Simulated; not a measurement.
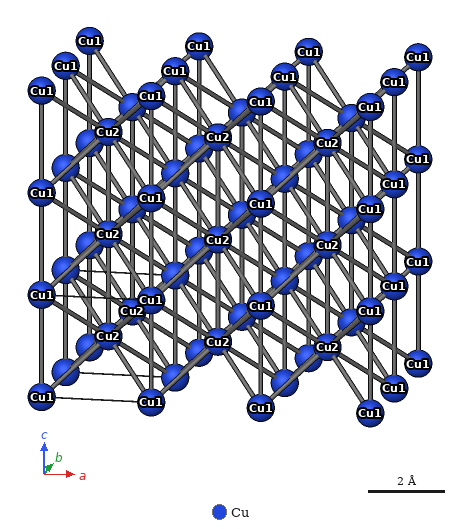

The starting point is crystalline Cu (set up in I4/mmm). The picture is a ball-and-stick view of the cell of the calculation, repeated 3 × 2 × 3 with one cell outlined, seen slightly off an axis.

The calculation used DFT PBE, scalar-relativistic, plane waves, PAW. (plane-wave cutoff 420 eV; k-point mesh 14 × 14 × 16; occupations gaussian; smearing width 0.1 eV; no spin polarisation)

Change: Equal strain along all axes, −3.0 %, is applied. Symmetry leaves the atoms no freedom, so this is a single point.

What does the calculation give for the changed structure?

Near-neighbour distances before and after: Cu–Cu 2.759 → 2.676 Å, Cu–Cu 2.502 → 2.426 Å. The space group stays I4/mmm (No. 139). Energy change: +47.0 meV per atom. The pressure goes from −0.1 to 15.8 GPa. The principal stresses (compression positive) are 16.1 GPa along c and 15.7 GPa across it. All forces vanish by symmetry. Both are metals.

Drawn alike, the variant:

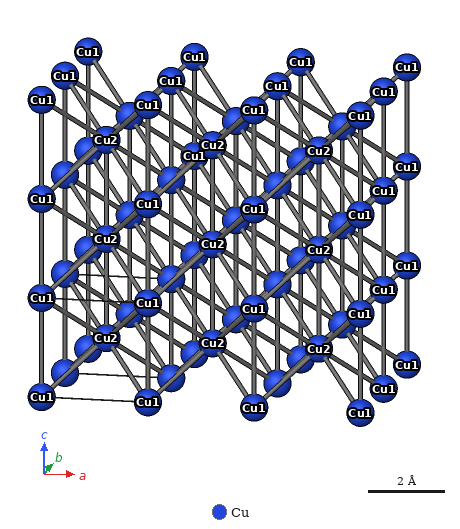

Timing: of two of the runs behind this (PBE single point; inputs of 2 atoms), the shorter needed 6 s of wall time and the longer 8.5 s, on one thread (processor not recorded). The program was a development build.
